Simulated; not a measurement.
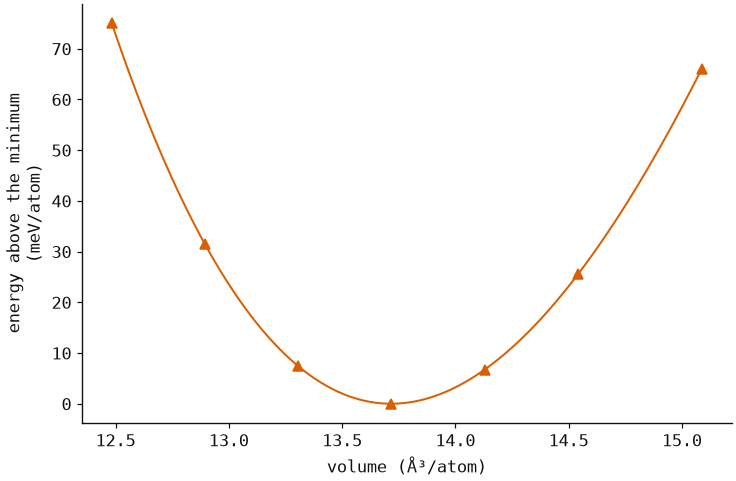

The plot gives the computed energy above the minimum against volume for Al₂Ru, space group I4/mmm (No. 139).

Starting cell:
```
Al Ru
1.0
    -1.56091    1.56091    4.22249
     1.56091   -1.56091    4.22249
     1.56091    1.56091   -4.22249
Al Ru
2 1
Direct
  0.65909 0.65909 0.00000
  0.34091 0.34091 0.00000
  0.00000 0.00000 0.00000
```

Computed with an electronic-structure code: third-order Birch-Murnaghan fit to density functional energies at scaled volumes of the given relaxed cell, shape and atoms relaxed at each volume; energies count from the fitted minimum; plane waves with PAW datasets, Γ-centred k mesh. Level: r2SCAN, no spin polarisation.

wave cutoff 500 eV; k mesh 18×18×18; occupations Gaussian; smearing width 0.1 eV.

From this curve and the settings, what does the calculation give for the pressure at the same points?

The pressure falls from 21.20 GPa at volume 12.483 Å³/atom to −14.14 GPa at 15.089 Å³/atom, and changes sign near 13.72 Å³/atom.

| volume (Å³/atom) | pressure (GPa) |
| --- | --- |
| 12.483 | 21.20 |
| 12.894 | 12.97 |
| 13.306 | 5.96 |
| 13.717 | 0.00 |
| 14.129 | −5.08 |
| 14.540 | −9.40 |
| 15.089 | −14.14 |

Wall-clock times with 3 atoms in the input, where recorded: r2SCAN fixed-volume relaxation (6 runs), 61 s to 2.8 min each; r2SCAN cell relaxation, 88 s. They ran on one thread of Intel Xeon 6975P-C (Granite Rapids) or Intel Xeon Platinum 8259CL (Skylake/Cascade Lake). This isn't a like-for-like benchmark. The hosts were shared, so the times are rough. The program was a development build.
